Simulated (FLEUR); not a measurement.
**Energy of Mo along an even scaling of the cell**

System: Mo (1 atom in the cell).
Method: Kohn-Sham DFT of a periodic cell, LDA, all-electron, no spin polarisation (FLEUR MaX-R8.1 (later development tree)).

The 5 runs differ only in the geometry, by an even scaling of the cell at fixed fractional positions. The structure derives from a Materials Project entry.

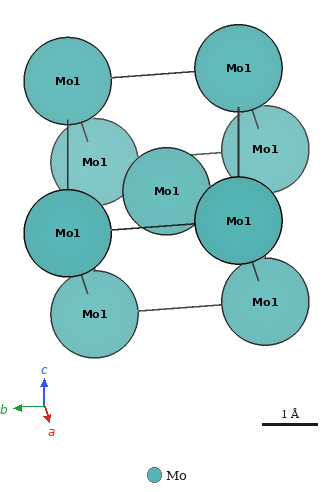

Figure 1. The structure of run 3 (spheres-only view of the cell 2 times as large as that of the calculation, set on its symmetry axes, seen at an oblique angle; atoms are numbered from 1 in the order of the input).

### Input of run 3
```
<?xml version="1.0" encoding="UTF-8" standalone="no"?>
<fleurInput fleurInputVersion="0.39">
   <comment>
      Mo                                                                                                  
   </comment>
   <calculationSetup>
      <cutoffs Kmax="4.17" Gmax="12.9" GmaxXC="12.9" numbands="0"/>
      <scfLoop itmax="60" minDistance="0.00001" maxIterBroyd="15" imix="Anderson" alpha="0.05" precondParam="0.0" spinf="2.0" sdNocoIR="T"/>
      <coreElectrons ctail="T" frcor="F" kcrel="0" coretail_lmax="0"/>
      <xcFunctional name="vwn" relativisticCorrections="F"/>
      <magnetism jspins="1"/>
      <soc l_soc="F" theta="0.0" phi="0.0" spav="F"/>
      <expertModes spex="0" secvar="F"/>
      <geometryOptimization l_f="F" forcealpha="1.0" forcemix="BFGS" epsdisp="0.00001" epsforce="0.00001"/>
      <ldaU l_linMix="F" mixParam="0.05" spinf="1.0"/>
   </calculationSetup>
   <cell>
      <bzIntegration valenceElectrons="14.0" mode="hist" fermiSmearingEnergy="0.00183747">
         <kPointListSelection listName="default-1"/>
         <!-- k-points included here -->
         <xi:include xmlns:xi="http://www.w3.org/2001/XInclude" href="kpts.xml"> </xi:include>
      </bzIntegration>
      <!-- symmetry operations included here -->
      <xi:include xmlns:xi="http://www.w3.org/2001/XInclude" href="sym.xml"> </xi:include>
      <bulkLattice scale="1.0000000000">
         <bravaisMatrix>
            <row-1>   -2.9929651905752968     2.9929651905752968     2.9929651905752968</row-1>
            <row-2>    2.9929651905752968    -2.9929651905752968     2.9929651905752968</row-2>
            <row-3>    2.9929651905752968     2.9929651905752968    -2.9929651905752968</row-3>
         </bravaisMatrix>
      </bulkLattice>
   </cell>
   <atomSpecies>
      <species name="Molybdenum (Mo)" element="Mo" atomicNumber="42">
         <mtSphere radius="2.35" gridPoints="793" logIncrement="0.016"/>
         <atomicCutoffs lmax="10" lnonsphr="10"/>
         <electronConfig flipSpins="F">
            <coreConfig>(1s1/2) (2s1/2) (2p1/2) (2p3/2) (3s1/2) (3p1/2) (3p3/2) (3d3/2) (3d5/2)</coreConfig>
            <valenceConfig>(4s1/2) (4p1/2) (4p3/2) (5s1/2) (4d3/2) (4d5/2)</valenceConfig>
            <stateOccupation state="(5s1/2)" spinUp="0.500000" spinDown="0.500000"/>
            <stateOccupation state="(4d3/2)" spinUp="1.000000" spinDown="1.000000"/>
            <stateOccupation state="(4d5/2)" spinUp="1.500000" spinDown="1.500000"/>
         </electronConfig>
         <energyParameters s="5" p="5" d="4" f="4"/>
         <lo type="SCLO" l="0" n="4" eDeriv="0"/>
         <lo type="SCLO" l="1" n="4" eDeriv="0"/>
         <lo type="SCLO" l="1" n="4" eDeriv="1"/>
         <lo type="SCLO" l="2" n="4" eDeriv="2"/>
         <lo type="SCLO" l="3" n="4" eDeriv="2"/>
      </species>
   </atomSpecies>
   <atomGroups>
      <atomGroup species="Molybdenum (Mo)">
         <relPos label="                   1">.0000000000 .0000000000 .0000000000</relPos>
         <force calculate="T" relaxXYZ="TTT"/>
      </atomGroup>
   </atomGroups>
   <output dos="F" band="F" slice="F">
      <checks vchk="F" cdinf="F"/>
      <bandDOS minEnergy="-.5*Htr" maxEnergy="0.5*Htr" sigma="0.015" storeEVData="T"/>
      <vacuumDOS vacdos="F" integ="F" star="F" nstars="0" locx1="0.0" locy1="0.0" locx2="0.0" locy2="0.0" nstm="0" tworkf="0.0"/>
      <unfoldingBand unfoldBand="F" supercellX="1" supercellY="1" supercellZ="1"/>
      <plotting iplot="0" polar="F">
         <plot TwoD="T" vec1="  1.0  0.0  0.0" vec2="  0.0  1.0  0.0" vec3="  0.0  0.0  1.0" zero="  0.0  0.0  0.0" file="plot"/>
      </plotting>
      <chargeDensitySlicing numkpt="0" minEigenval="0.0" maxEigenval="0.0" nnne="0" pallst="F"/>
      <specialOutput eonly="F"/>
      <moessbauerParams electricFieldGradient="T" isomerShift="T" coreHyperfine="T" valenceHyperfine="T"/>
      <magneticCircularDichroism mcd="F" energyLo="-10.0" energyUp="0.0"/>
   </output>
  <!-- We include the file relax.xml here to enable relaxations (see documentation) -->
  <xi:include xmlns:xi="http://www.w3.org/2001/XInclude" href="relax.xml"> <xi:fallback/> </xi:include>
</fleurInput>
```

Command:
```bash
inpgen -f crystal.txt -profile fastHighL; fleur_MPI
```

Lattice vectors (Å) and fractional positions of run 3:
```
  -1.583809    1.583809    1.583809
   1.583809   -1.583809    1.583809
   1.583809    1.583809   -1.583809
Mo  0.000000  0.000000  0.000000
```

Run 4 has the same physical settings and fractional positions; its lattice vectors (Å) are:
```
  -1.604651    1.604651    1.604651
   1.604651   -1.604651    1.604651
   1.604651    1.604651   -1.604651
```

### Results, with one run withheld

```csv
run,volume per atom (Å³),"free energy per atom, from the lowest run given (meV)"
1,14.938,0.00
2,15.256,1.61
3,15.892,38.35
4,16.527,?
5,16.845,160.72
```

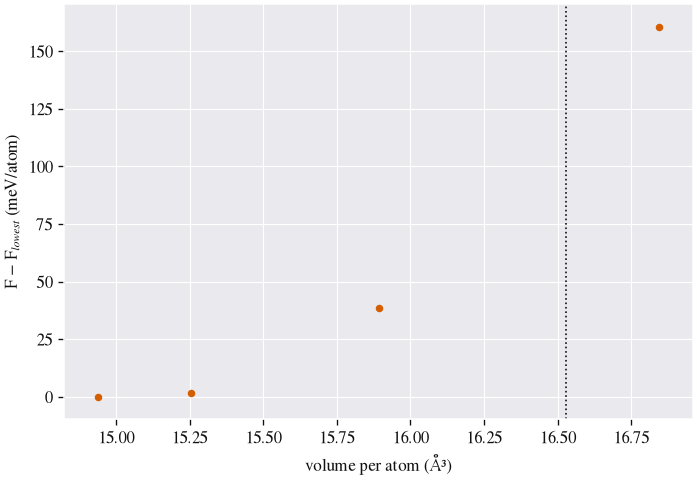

Figure 2. Free energy per atom of the runs given; the dotted line marks run 4.

What should run 4 give?

A quadratic polynomial in V^(−2/3) (the Birch–Murnaghan form), fitted to the 4 runs given, misses them by at most 0.06 meV per atom. With x = V^(−2/3) − 0.15945 Å⁻², it reads F = 23.383 − 10541 x + 1.1478e+06 x² (meV per atom). At run 4 it gives 112.08 meV per atom, and the run itself gives 112.23. The fit has its minimum at 15.051 Å³ per atom, where V d²F/dV² gives 292 GPa: the bulk modulus at this level, since symmetry fixes the shape and the positions.

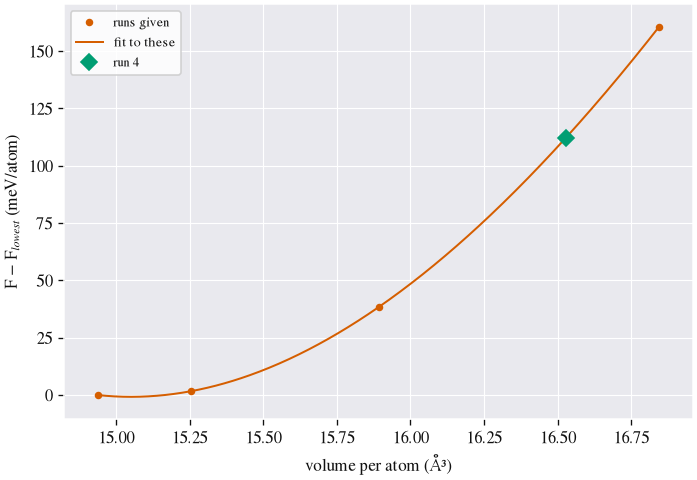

Figure 3. The fit and the withheld run.

### Output (run 4)
```
Welcome to FLEUR        (www.flapw.de)
      MaX-Release 8.1          (www.max-centre.eu)

 ========== k-point set info ==========
 Selected k-point list: default-1
 k-point list type: mesh
 12 x 12 x 12
 Number of k points: 72

 ------------Calculation Setup---------------------------
 Number of MPI-tasks      :            1
 Number of PE/node        :            1
 Number of OMP-threads    :            1
 Most efficient MPI parallelization for:
           1           2           3           4           6           8           9          12          18          24          36          72
 Additional eigenvalue parallelization possible
 Number of basis functions:          183
 Approximate size of matrices (H+S) per k-point:         0.000 GB
 --------------------------------------------------------

 Iteration:     1   Distance:      17.04654596 me/bohr^3

 Iteration:     2   Distance:      15.47504723 me/bohr^3

 Iteration:     3   Distance:       5.87997625 me/bohr^3

 Iteration:     4   Distance:       3.59831724 me/bohr^3

 Iteration:     5   Distance:       1.08079236 me/bohr^3

 Iteration:     6   Distance:       0.12625463 me/bohr^3

 Iteration:     7   Distance:       0.10406634 me/bohr^3

 Iteration:     8   Distance:       0.01620133 me/bohr^3

 Iteration:     9   Distance:       0.00387195 me/bohr^3

 Iteration:    10   Distance:       0.00020599 me/bohr^3

 Iteration:    11   Distance:       0.00052532 me/bohr^3

 Iteration:    12   Distance:       0.00001616 me/bohr^3

 Iteration:    13   Distance:       0.00000322 me/bohr^3

 ********************************************************************
 Run finished successfully
 Stop message:
   all done
 ********************************************************************
```

Run times: 5 timed runs behind this (LDA equation of state) took 10 to 12 s of wall time each (median 11 s), on one thread of Arm Neoverse V2. The hosts were shared with other jobs, which can slow a run.
